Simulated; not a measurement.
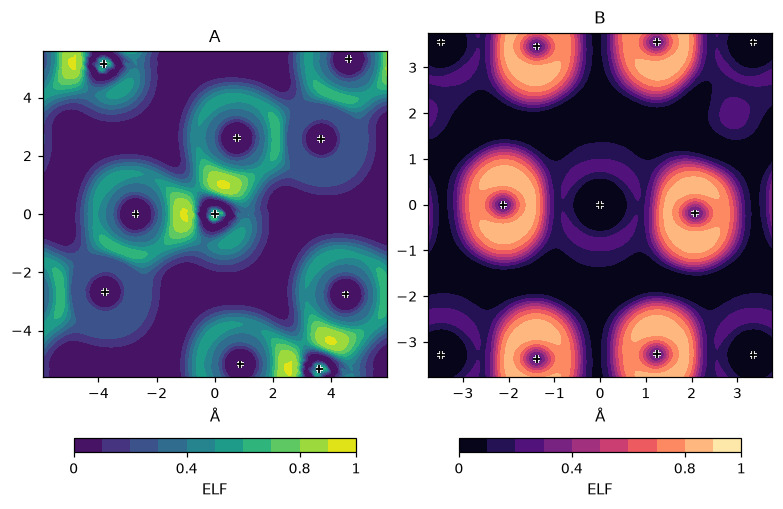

The ELF of 2 systems, each on a plane through atoms (crosses mark nuclei in the plane).

All numbers below come from DFT PBE, scalar-relativistic, plane waves, PAW.

System 1: Sn$_{8}$O$_{17}$ (cell with a defect), the (001) plane of the calculation cell. 

```xyz
25
Lattice="-4.8272 -4.8272 0.0000 4.8272 -4.8272 0.0000 0.0000 4.8272 6.4763" Properties=species:S:1:pos:R:3 pbc="T T T"
Sn    2.3743   -2.2808    1.5863
Sn    2.5201   -2.3557    4.8198
Sn   -2.3799   -2.3532    1.5866
Sn   -2.3786   -2.4271    4.8294
Sn   -4.6856    0.0058    6.3384
Sn    0.0881   -0.0489    3.3109
Sn    0.0032    0.0570    6.4715
Sn    0.0363   -4.7367    3.1772
O     0.9167   -0.8214    1.5860
O     1.0111   -0.8929    4.9211
O     0.9708   -5.7042    1.5862
O    -3.8395   -0.9159    4.7278
O     3.4384   -4.1775    2.0524
O    -0.8318    1.0109    4.8437
O    -0.9045   -3.8312    1.5861
O    -0.9183   -3.9032    4.8054
O     1.4969    1.5510    6.4749
O     1.3720   -3.1316    3.2428
O    -3.1839    1.4903    6.3939
O    -3.3269   -3.3386    3.1928
O    -1.6001   -1.2800    6.4055
O     3.3705   -1.4048    3.1743
O     3.4329   -1.4081    6.4562
O    -1.3954   -1.5521    3.2560
O    -0.5620   -8.1724    1.1209
```

System 2: Al$_{8}$In$_{7}$Sb$_{16}$ (cell with a defect), the (101̄) plane of the calculation cell. The program warned that a starting moment wasn't kept; spin-polarised, but the moments vanished.

```cif
data_structure
_symmetry_space_group_name_H-M 'P 1'
_symmetry_Int_Tables_number 1
_cell_length_a 11.1238
_cell_length_b 11.1238
_cell_length_c 11.1238
_cell_angle_alpha 109.366
_cell_angle_beta 109.524
_cell_angle_gamma 109.524
_cell_volume 1059.59
loop_
_atom_site_label
_atom_site_type_symbol
_atom_site_fract_x
_atom_site_fract_y
_atom_site_fract_z
_atom_site_occupancy
Al1 Al 0.00240 0.24835 0.74508 1
Al2 Al 0.00294 0.00448 0.00771 1
Al3 Al 0.00250 0.49489 0.49869 1
Al4 Al 0.00287 0.75743 0.25480 1
Al5 Al 0.49623 0.49532 0.99193 1
Al6 Al 0.49623 0.74176 0.74549 1
Al7 Al 0.49579 0.25098 0.25421 1
Al8 Al 0.49575 0.00395 0.50106 1
In1 In 0.24934 0.51552 0.23153 1
In2 In 0.24940 0.98138 0.76575 1
In3 In 0.24927 0.24959 0.49982 1
In4 In 0.71521 0.98386 0.23403 1
In5 In 0.74929 0.24954 0.99976 1
In6 In 0.74932 0.74954 0.49978 1
In7 In 0.78352 0.51797 0.76821 1
Sb1 Sb 0.04522 0.78437 0.03466 1
Sb2 Sb 0.00100 0.51296 0.25776 1
Sb3 Sb 0.00104 0.00748 0.76324 1
Sb4 Sb 0.98383 0.24290 0.49314 1
Sb5 Sb 0.45343 0.98857 0.23867 1
Sb6 Sb 0.49767 0.25589 0.01161 1
Sb7 Sb 0.49766 0.76136 0.50598 1
Sb8 Sb 0.51478 0.50835 0.75853 1
Sb9 Sb 0.24955 0.71506 0.76121 1
Sb10 Sb 0.24930 0.51084 0.96513 1
Sb11 Sb 0.24931 0.99088 0.50661 1
Sb12 Sb 0.24932 0.25642 0.24112 1
Sb13 Sb 0.74382 0.98615 0.98808 1
Sb14 Sb 0.75483 0.24339 0.74188 1
Sb15 Sb 0.74375 0.73789 0.23637 1
Sb16 Sb 0.75493 0.49172 0.49372 1
```

Question: Match each panel to its system.

Answer: Panel A is system 2, Al$_{8}$In$_{7}$Sb$_{16}$: the plane holds Al, In and Sb. Al–Sb (2.72 Å): the ELF is about 0.85 at the midpoint. Panel B is system 1, Sn$_{8}$O$_{17}$: the plane holds Sn and O. Sn–O (2.09 Å): the ELF peaks at about 0.80 in the valence shell of O, 0.6 Å from its nucleus, and is about 0.25 at the midpoint; no shared electron pair shows on this line.

Cost: of two timed runs behind this (PBE relaxation; inputs of 25 to 31 atoms), the shorter took 70 s of wall time and the longer 1.7 min, on 4 threads of AMD EPYC 9R45 (Zen 5). Launch command: `dft run input.yaml --threads 4 --pin off --max-ram 10240MiB --backend cpu --events-out ev --progress --plain --runs-dir out`. The hosts were shared, and the program was a development build.
